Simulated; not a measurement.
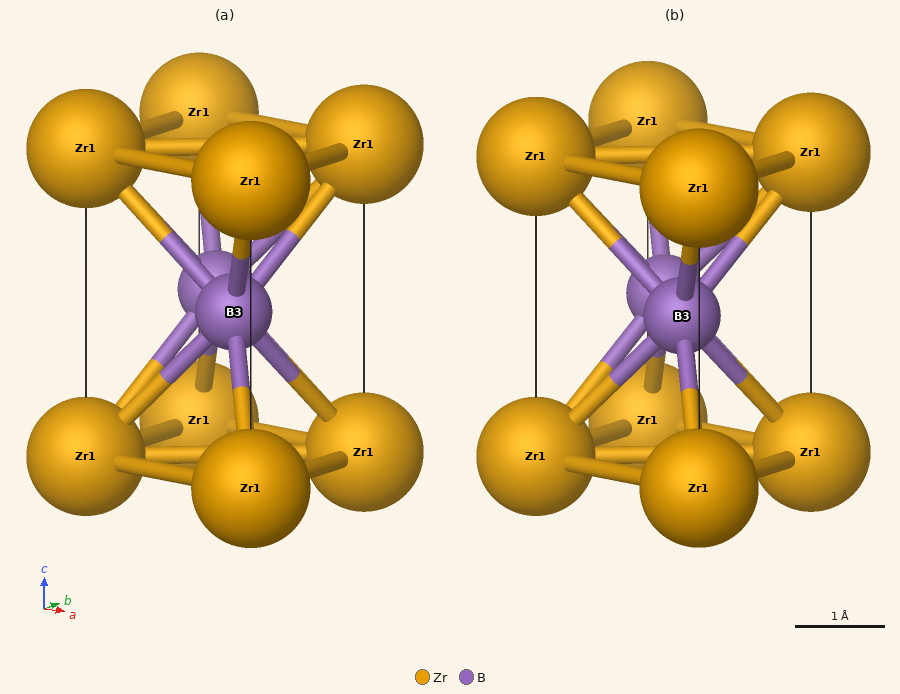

Left: a symmetric starting cell of ZrB$_{2}$. Right: the same structure after one change, at the same scale. The picture is a ball-and-stick view of the cell of the calculation, seen slightly off an axis.

These are results of DFT PBE, scalar-relativistic, plane waves, PAW, not measurements. (plane-wave cutoff 420 eV; k-point mesh 15 × 15 × 12; occupations gaussian; smearing width 0.1 eV; no spin polarisation)

> Which change leads from the left to the right?

The cell is strained by −2.6 % along c and −1.1 % across it (volume −4.7 %), the atoms keeping their fractional coordinates. No relaxation follows. The starting cell wasn't computed here and needn't be at equilibrium, so the pressure needn't be due to the change alone.

> And its effect?

Among the bonded contacts that change: B–Zr 2.537 → 2.491 Å, Zr–Zr 3.165 → 3.131 Å, B–B 1.827 → 1.808 Å. The space group stays P6/mmm (No. 191). The pressure is 15.3 GPa (not all of it need come from the change, since the unchanged cell can be under pressure at this level too). The principal stresses (compression positive) are 19.3 GPa along c and 13.3 GPa across it. All forces vanish by symmetry.

Cost: the PBE single point behind this (3 atoms in its input) took 8.4 s on one thread (processor not recorded). Launch command: `dft run input.yaml --threads 1 --pin off --max-ram 1331MiB --backend cpu --events-out ev --progress --plain --runs-dir out`. The program was a development build.
